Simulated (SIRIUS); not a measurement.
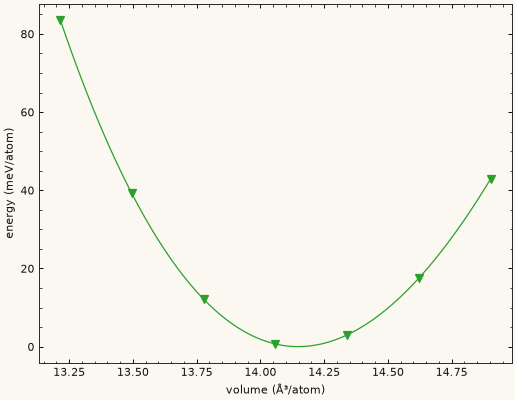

The figure shows the energy against volume.

Calculation (SIRIUS 7.12.0): all-electron LAPW DFT, no spin polarisation; energies at scaled volumes of the given cell, shape and fractions fixed, counted from the fit's minimum, third-order Birch-Murnaghan fit. Level: WC.

For which of these solids was it computed?
A. TiB₂, P6/mmm (No. 191)
B. Mo, Im-3m (No. 229)
C. Ir, Fm-3m (No. 225)

Answer. C, Ir: energy from 0.65 meV/atom to 83.53 meV/atom, V0 14.15 Å³/atom, B0 379 GPa. The others give: Mo, energy from 1 meV/atom to 101 meV/atom, V0 15.4 Å³/atom, B0 280 GPa; TiB₂, energy from 0.00 meV/atom to 38.66 meV/atom, V0 8.399 Å³/atom, B0 266 GPa.

For TiB₂, limits of the calculation: the atomic fractions, and in a volume scan the shape, are frozen while scaling, which makes layered, chain and framework solids too stiff.

Run times: 3 timed runs behind this (WC equation of state) needed 2.6 to 6.8 min of wall time each, on one thread of various AMD EPYC, Arm Neoverse and Intel Xeon processors. The hosts were shared with other jobs, which can slow a run.
